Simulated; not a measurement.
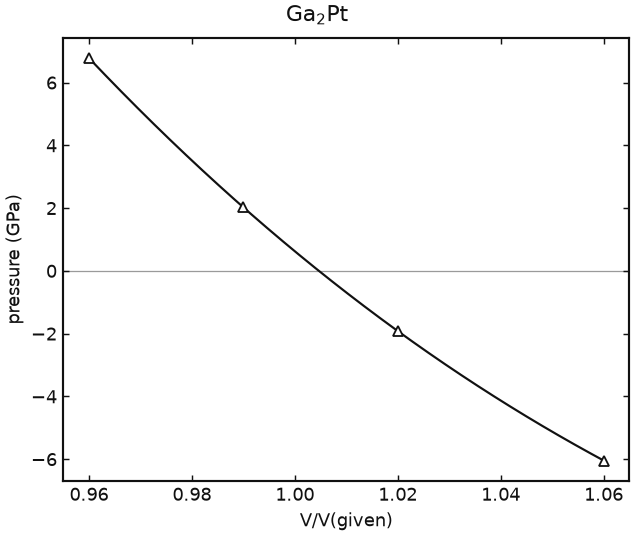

The plot gives the computed pressure against V/V(given) for Ga₂Pt, space group Fm-3m (No. 225).

Cell as given: a = 4.180 Å, b = 4.180 Å, c = 4.180 Å, α = 60.00°, β = 60.00°, γ = 60.00°; 3 atoms.

Method: periodic Kohn-Sham DFT of a crystal at fixed atoms, scaled to the stated factor times the given cell; pressure positive in compression. Level: PBEsol.

- method: all-electron PAW
- relativity: scalar
- k mesh: 12×12×12
- occupations: Fermi–Dirac
- smearing width: 0.05 eV
- nucleus: Gaussian

V(given) is 17.21 Å³/atom.

The numbers behind the figure:

```tsv
V/V(given)	pressure (GPa)
0.96	6.8
0.99	2.0
1.02	-1.9
1.06	-6.0
```

Limits of the calculation: no spin-orbit coupling on heavy atoms.

Timing: 4 timed runs behind this (inputs of 3 atoms) needed 36 to 62 s of wall time each, on one thread of Intel Xeon Platinum 8488C (Sapphire Rapids). The hosts were shared, so the times are rough. The program was a development build.
